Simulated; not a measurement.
# Single-point calculation of C10N (part 3 of 3)

The same run, continued: C10N (slab, 11 atoms in the cell); DFT PBE, scalar-relativistic, plane waves, PAW, PAW set soft_1, spin-polarised; cutoff 420 eV, 7×3×1 k-mesh, Gaussian smearing of 0.1 eV, collinear spins. The structure derives from a Materials Project entry.

Geometry of the input (Å; fractional positions):
```
4.2718  0.0000  0.0000
-2.1359  8.6111  0.0000
0.0000  0.0000  21.7788
C  0.1564  0.9795  0.1837
C  0.8231  0.9795  0.1837
C  0.6462  0.9590  0.2397
C  0.3128  0.9590  0.2397
C  0.1338  0.9384  0.2957
C  0.8046  0.9384  0.2957
C  0.6222  0.9177  0.3519
C  0.2954  0.9177  0.3519
C  0.0947  0.8988  0.4031
C  0.8041  0.8988  0.4031
N  0.3447  1.1488  0.4339
```

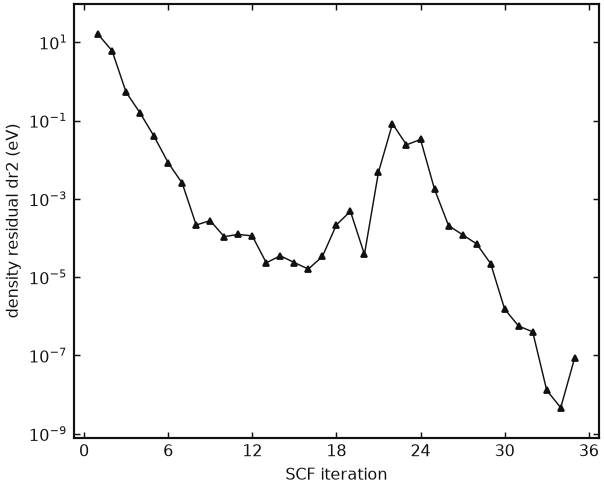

Figure 1. Convergence of the self-consistent field: density residual dr2 against the SCF iteration. The residual falls unevenly and jumps up by a factor of two or more 6 times on the way down.

```
at 8 of the mixer's solves, the last at iteration 22, it left a direction of its history that read negative out of its fit and stepped the other way along it
SCF converged after 35 iterations
an eigenvalue changed by more than its tolerance at an iteration that met the thresholds in force, so the SCF went on 2 times, its first undamped step at iteration 34: the last check found none over its tolerance
Magnetization: 2.7175 μB (23.8587 up, 21.1413 down)
Absolute magnetization: 4.1454 μB (∫|ρ↑−ρ↓|, with the PAW one-centre terms)
Spin contamination: 0.4825 ħ² per cell (⟨S²⟩ above its minimum at these occupations)
Per-site moments (μB) at R_I (Å): [(0.1284719018040391, 0.5873774185337256), (-0.19269910930603504, 0.5873774185337256), (0.005834493979400106, 0.5873774185337255), (-0.01235796750858633, 0.5873774185337255), (0.007961198998569327, 0.5801401629459556), (2.6422389010283152e-5, 0.5801401629459556), (-0.004891885695489053, 0.5742789637144334), (0.023284532440595196, 0.5742788344885157), (-0.04313255963235482, 0.5122284143194885), (0.06571510236123068, 0.5122284143194885), (2.264612032833564, 0.9557567839359586)]
Free energy (F): -2878.531036 eV
Harris-Foulkes:  -2878.531036 eV  (|F-HF|=9.51e-8)
Internal energy: -2878.526045 eV  (E = F + TS)
E sigma→0 (E₀):  -2878.528541 eV
Entropy (-TS):   -0.004991 eV (-0.454 meV/atom)
Fermi energy:    -4.170698 eV
Dipole field:    D = 0.010738 V/Å  (p = 0.047540 e·Å, saw-weighted, corrected)
Work function:   Φ+ = 5.6010 eV   Φ− = 5.8348 eV
Levels:          The Fermi level and band energies are counted from a zero that moves with the ramp; work functions are not
--- Per-component energies (eV) ---
  E_band       = -545.104832
  E_kinetic    = 984.215175
  E_local      = -14089.856999  (includes V_loc(G=0)·N_el)
  E_nonlocal   = 275.704482
  E_hartree    = 6509.544352
  E_xc         = -516.967702
  E_vxc        = -637.010859  (∫ρ·V_xc dr)
  E_paw        = -1127.429046  (= ΣΔE_a)
  E_vpaw       = -97.229934  (= ΣTr[D̂ρ^β])
  E_aug_tail   = 0.000907  (compensation charges beyond the density's cutoff)
  E_efield     = 0.000255  (sawtooth field / dipole correction)
  E_vefield    = -0.015162  (∫n·V_field dr)
  E_ewald      = 5086.262530
  E_smearing   = -0.004991  (= −TS)
  E_closure    = -0.000000  (closes the sum)
  Σ components = -2878.531036   (vs F -2878.531036, Δ=0.00e0)
--- Forces (eV/Å), atoms counted from 1 ---
  atom   1  C     -6.04065269    -0.13559949     0.85859354
  atom   2  C      6.22734512    -0.16629697     1.37741569
  atom   3  C     -0.41040669     0.13654899    -1.05605418
  atom   4  C      0.21840453     0.15469285    -1.11455051
  atom   5  C      0.13737821    -0.05736152    -0.01792552
  atom   6  C     -0.05061236     0.05948507    -0.11059722
  atom   7  C      0.00255232    -0.14094363     0.05812195
  atom   8  C      0.07413144    -0.26314798    -0.43255048
  atom   9  C      0.69221291     0.42389235     0.22750660
  atom  10  C     -0.91799454    -0.07522193    -0.05399276
  atom  11  N      0.06767871     0.06395273     0.26377089
  max |Σ_I F_I| component: 2.62e-4 eV/Å
--- Band table (eV; the first three rows and the last of 22) ---
  k-point 0 ↑: bands = ["-22.8797", "-21.0972", "-18.6365", "-18.1583", "-17.6227", "-17.0067", "-16.1540", "-15.9247", "-13.0446", "-12.9836", "-12.8222", "-10.8706", "-10.6501", "-9.4721", "-9.1658", "-9.0553", "-7.1588", "-6.8102", "-6.7219", "-6.1866", "-5.6967", "-5.6159", "-5.2114", "-3.7816", "-3.2330", "-2.8796", "-2.4260", "-1.9868", "-0.0478", "0.1758", "0.9330", "1.3382", "1.9917", "2.0348", "2.2885"]
  k-point 1 ↑: bands = ["-22.8797", "-21.0972", "-18.6364", "-18.1584", "-17.6227", "-17.0067", "-16.1541", "-15.9247", "-13.0446", "-12.9836", "-12.8222", "-10.8706", "-10.6501", "-9.4721", "-9.1655", "-9.0553", "-7.1595", "-6.8100", "-6.7222", "-6.1869", "-5.6965", "-5.6157", "-5.2115", "-3.7829", "-3.2332", "-2.8797", "-2.4262", "-1.9872", "-0.0426", "0.4601", "1.1320", "1.3723", "1.5611", "1.8516", "2.1773"]
  k-point 2 ↑: bands = ["-22.7630", "-20.9890", "-18.8686", "-18.4895", "-18.0594", "-17.1711", "-15.7931", "-15.0847", "-13.9257", "-12.6157", "-12.0355", "-10.9051", "-10.7319", "-9.4359", "-9.0815", "-9.0116", "-7.2003", "-6.9124", "-6.7315", "-6.2282", "-6.0534", "-5.6222", "-5.5289", "-4.6185", "-3.0955", "-2.3764", "-2.1860", "-1.5768", "-0.2297", "0.3522", "1.1160", "1.5119", "2.1510", "2.2048", "2.3881"]
  k-point 10 ↓: bands = ["-21.8276", "-20.9900", "-20.0889", "-19.2353", "-17.7233", "-15.5332", "-14.4111", "-14.0935", "-12.3968", "-12.1460", "-11.0890", "-10.6545", "-10.2335", "-9.5347", "-9.4452", "-8.6006", "-7.9045", "-7.0958", "-6.5531", "-6.0117", "-5.7782", "-4.2770", "-3.6643", "-2.8973", "-2.6575", "-2.4111", "-0.9831", "-0.1356", "1.3944", "1.8022", "1.9383", "2.6818", "2.8823", "3.2378", "3.4690"]
--- Löwdin populations: 11 sites ---
  site symbol       q [e]    m [muB]
     0      C      3.9953     0.3995
     1      C      3.9462    -0.5770
     2      C      3.9299     0.0409
     3      C      3.9273    -0.0395
     4      C      3.9605     0.0168
     5      C      3.9601     0.0040
     6      C      3.9276    -0.0214
     7      C      3.9176     0.0537
     8      C      3.9145    -0.1885
     9      C      3.9323     0.2381
    10      N      5.0614     2.7907
  spilling = 0.011716 (of n_electrons = 45.000000)
```

File populations.tsv
```
# site	symbol	l	j	q_up	q_dn
# orbitals = lowdin
# n_electrons = 45.000000
# spilling = 0.011716
0	C	0_2S	-	0.571201	0.512573
0	C	1_2P	-	1.626227	1.285314
1	C	0_2S	-	0.485129	0.587265
1	C	1_2P	-	1.199471	1.674301
2	C	0_2S	-	0.458586	0.454818
2	C	1_2P	-	1.526815	1.489727
3	C	0_2S	-	0.448892	0.459696
3	C	1_2P	-	1.494993	1.523725
4	C	0_2S	-	0.458258	0.455974
4	C	1_2P	-	1.530384	1.515880
5	C	0_2S	-	0.456397	0.457471
5	C	1_2P	-	1.525701	1.520579
6	C	0_2S	-	0.444165	0.449936
6	C	1_2P	-	1.508895	1.524573
7	C	0_2S	-	0.450817	0.445986
7	C	1_2P	-	1.534855	1.485952
8	C	0_2S	-	0.471506	0.498118
8	C	1_2P	-	1.391505	1.553355
9	C	0_2S	-	0.502226	0.473549
9	C	1_2P	-	1.582959	1.373584
10	N	0_2S	-	0.994834	0.990080
10	N	1_2P	-	2.931224	0.145292
```

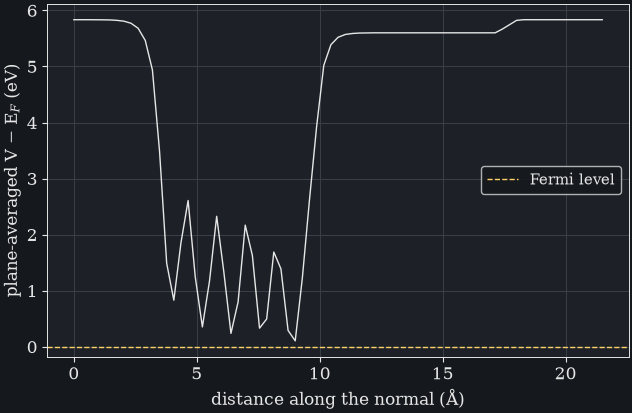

Figure 2. Plane average of the electrostatic potential energy of an electron across the cell, from the Fermi level. The vacuum level lies 5.60 eV above the Fermi level on the upper side and 5.83 eV on the lower.

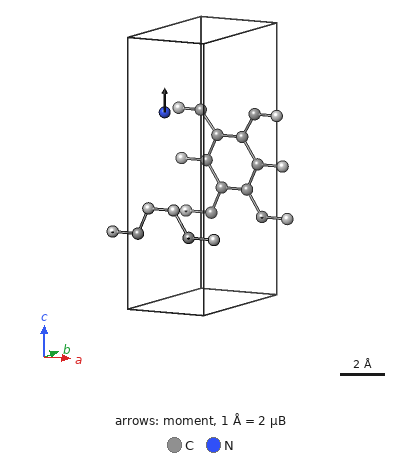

Figure 3. Magnetic moments of the sites as black arrows (ball-and-stick view of the cell of the calculation, with the vacuum cut short, seen slightly off an axis; neighbours outside the cell are drawn fainter); small moments hardly show. The run is collinear, so the axis drawn is arbitrary. Site moments: N11 (2.26 μB); C2 (−0.19 μB); C1 (0.13 μB); C10 (0.07 μB). They are counted near the atoms and needn't add up to the moment of the cell. Atoms are counted from 1 in the order of the input.

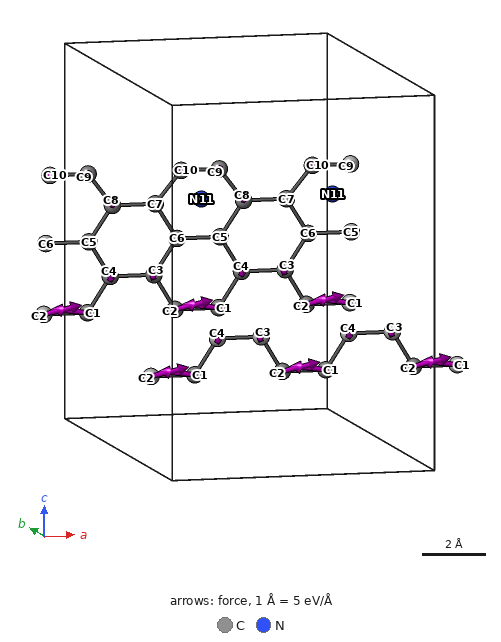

Figure 4. Forces on the atoms as pink arrows (ball-and-stick view of the 2 × 1 repeat of the cell, with the vacuum cut short, seen slightly off an axis; neighbours outside the cell are drawn fainter; atoms are numbered from 1 in the order of the input); the smallest are left out. The largest act on C2 (6.38 eV/Å); C1 (6.10 eV/Å). The geometry is not a stationary point of this energy.

Key numbers

- outcome: converged
- electrons treated: 45
- free energy: −2878.5310 eV
- work function, top face: 5.60 eV
- work function, bottom face: 5.83 eV
- Fermi energy: −4.171 eV
- gap on the k-point mesh: none (metallic)
- net moment of the cell: 2.72 μB
- integrated absolute moment: 4.15 μB
- work function (upper face): 5.60 eV
- largest force (length of the vector): 6.380 eV/Å
- wall time: 3.2 min
- peak memory: 1 GiB

Hardware used: one thread of Arm Neoverse V2. The host was shared with other jobs. The program was a development build.
